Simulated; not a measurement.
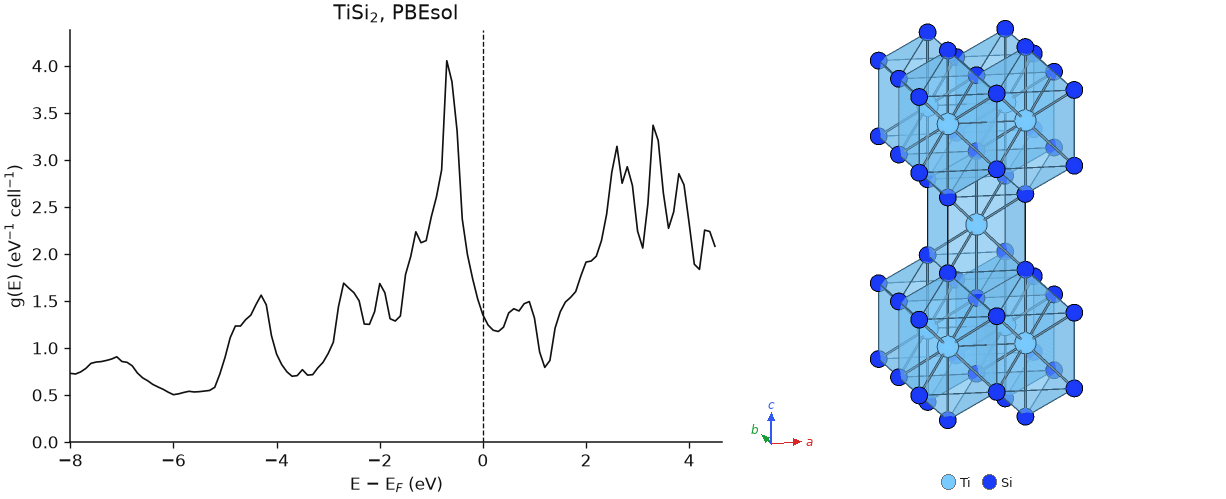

Density of states, beside the structure. Energies are counted from the Fermi level.

Input of the run:

```yaml
crystal:
  lattice:
    - [-1.472872, 1.71213, 4.212083]
    - [1.472872, -1.71213, 4.212083]
    - [1.472872, 1.71213, -4.212083]
  atoms:
    - { symbol: Ti, position: [0.0, 0.0, 0.0] }
    - { symbol: Si, position: [0.670078, 0.670078, 0.0] }
    - { symbol: Si, position: [0.329922, 0.329922, 0.0] }
hamiltonian:
  xc: pbesol
  pseudopotentials: { kind: paw }
kpoints:
  mp_grid: { grid: [10, 10, 10] }
scf:
  occupations: { method: fermi_dirac, width: 0.05 }
  n_extra_bands: 7
output:
  forces: true
  stress: true
  eigenvalues: true
  dos: { projected: false, de: 0.05, nscf_kmesh: { grid: [15, 15, 15] } }
```

System: TiSi₂, space group Immm, 3 atoms in the primitive cell.

Computed with an electronic-structure code: PBEsol, built-in PAW, no spin polarisation, no spin-orbit coupling, 10×10×10 k mesh in the self-consistent step, 420 eV cutoff, Fermi-Dirac smearing of 0.05 eV.

**What is the density of states at the Fermi level?**

It is a metal. The density of states at the Fermi level is about 1.4 per eV and cell (mean within 0.25 eV), or 0.47 per atom.

The density of states comes from the program's own step for it, whose mesh and broadening can differ from those of the self-consistent step. The PAW data sets were made with another functional. The k mesh is thin for a metal, so its Fermi level is uncertain. The cell is at −4 GPa in this functional. The cell comes from a database of computed structures, and whether it is the stable form of this composition wasn't checked. The k mesh is thin for a density of states, so fine features aren't converged.

The run behind this (3 atoms in its input) needed 7.2 s of wall time on 2 threads of Arm Neoverse V1, with a peak memory of 0.42 GiB. Launch command: `dft run input.yaml --threads 2 --pin off --max-ram 5632MiB --backend cpu --events-out ev --progress --plain --runs-dir out`. The host was shared, so the time is rough. The program was a development build.
